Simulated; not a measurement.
# Fermi surface of InSb (Imm2)

Input

```yaml
crystal:
  lattice:
    - [-2.926539, 3.079436, 1.580396]
    - [2.926539, -3.079436, 1.580396]
    - [2.926539, 3.079436, -1.580396]
  atoms:
    - { symbol: In, position: [0.597661, 0.097661, 0.5] }
    - { symbol: Sb, position: [0.151513, 0.151513, 0.0] }
basis:
  ecutwfc: 420
kpoints:
  mp_grid: { grid: [14, 14, 14] }
hamiltonian:
  xc: pbe
scf:
  occupations: { method: gaussian, width: 0.05 }
output:
  forces: true
  eigenvalues: true
  eigenstates:
    nscf_kmesh: { grid: [18, 18, 18] }
    top_band: c6
    de_dk: true
    localisation: true
  stress: true
checkpoint:
  write: ck
  compress: false
  write_wavefunctions: false
  write_every: 100000
```

Run with:

```sh
dft run input.yaml --threads 2 --pin off --max-ram 5120MiB --backend cpu --events-out ev --progress --plain --runs-dir out
```

Method: DFT PBE, scalar-relativistic, plane waves, PAW; levels and slopes on a dense k mesh at the converged density. No spin polarisation. The levels come from a k mesh of 18×18×18 points. The geometry was not relaxed. The cell comes from a database of computed structures, not from a measurement.

### 1. The sheets

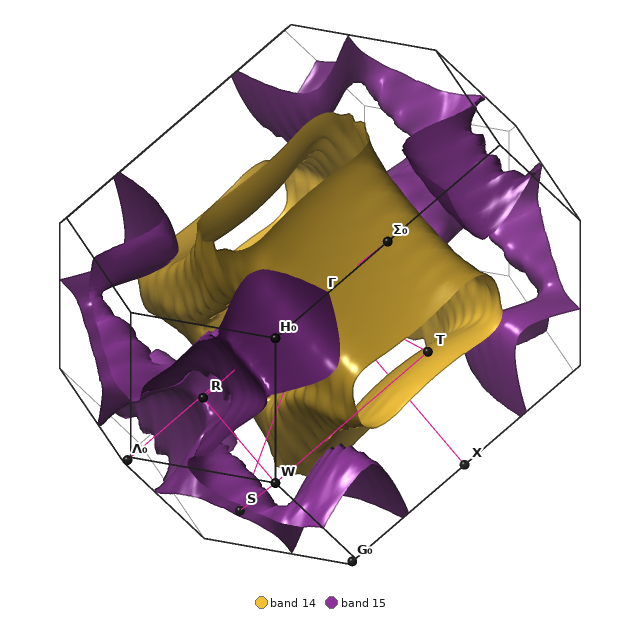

Computed Fermi surface of this crystal. Each colour is one band. The brighter face of a sheet looks towards empty states.

Q: What does each sheet look like, and where are the electron and hole pockets?

A: Two bands cross the Fermi level; this is a three-dimensional metal. One further band (16) only grazes it, and is left out of the picture of the sheets.

Band 14: an open sheet between a filled part that runs through the repeated zones in all directions and an empty one that does so in two.
Band 15: an open sheet between a empty part that runs through the repeated zones in all directions and a filled one that does so in two.

Q: How large are the density of states and the plasma frequency?

A: The density of states at the Fermi level is 0.88 states/eV per primitive cell. The intraband plasma frequencies along the cartesian axes x, y and z of the cell as given are 7.1, 7.5 and 7.0 eV.

### 2. Cuts and bands

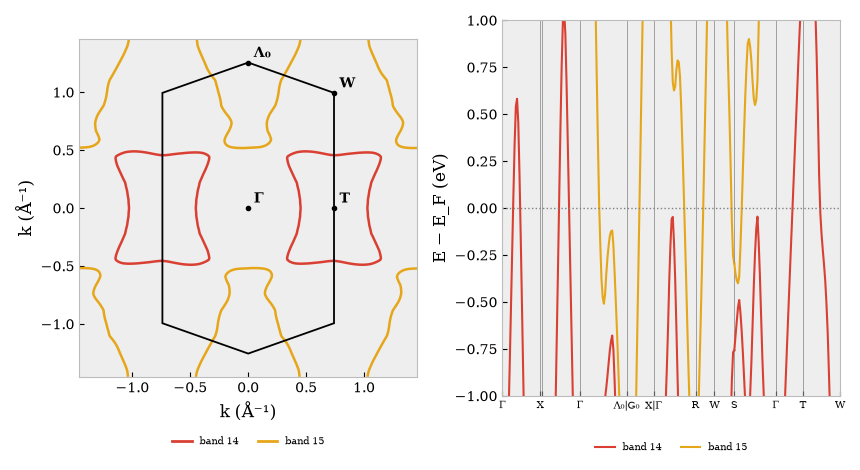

This crystal: cut through the Fermi surface in the plane through Γ, T and W, and the bands that cross the Fermi level.

Q: Give each band's level at the labelled points, in eV from the Fermi level.

A:
```csv
band,Γ,X,S,R,T
band 14,below,below,−0.76,below,above
band 15,above,above,−0.30,below,above
```

Negative values are filled states; "above" and "below" lie outside the plotted window.

### 3. Weight on the atoms

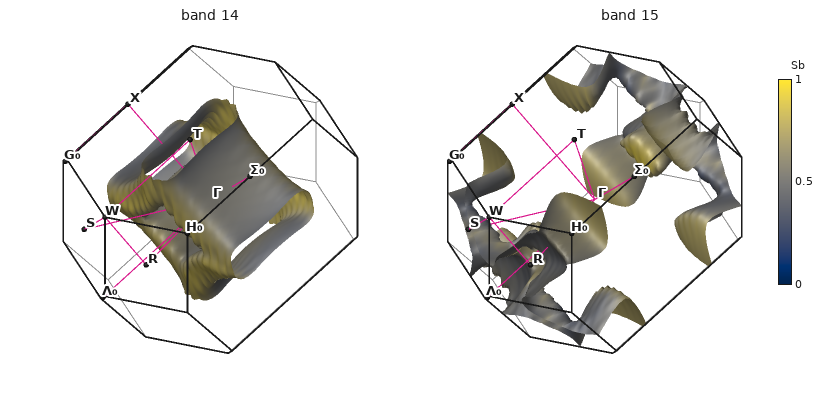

Fermi surface of this crystal, coloured by the weight of the states on Sb (Voronoi cells).

Q: How much Sb character do the sheets have, and what else?

A: Band 14: Sb (62 %) and In (38 %). Band 15: Sb (55 %) and In (45 %).

Spin-orbit coupling is left out; with In and Sb it can split, shift or remove sheets. The mesh is coarse (steps of 0.13 Å⁻¹). Necks and pockets thinner than about two mesh steps aren't resolved, so separate pockets may in truth be joined.

Time for the whole run: 64 s on 2 threads of Intel(R) Xeon(R) Platinum 8259CL CPU @ 2.50GHz (Skylake/Cascade Lake), on a shared host, peak memory 0.82 GiB.
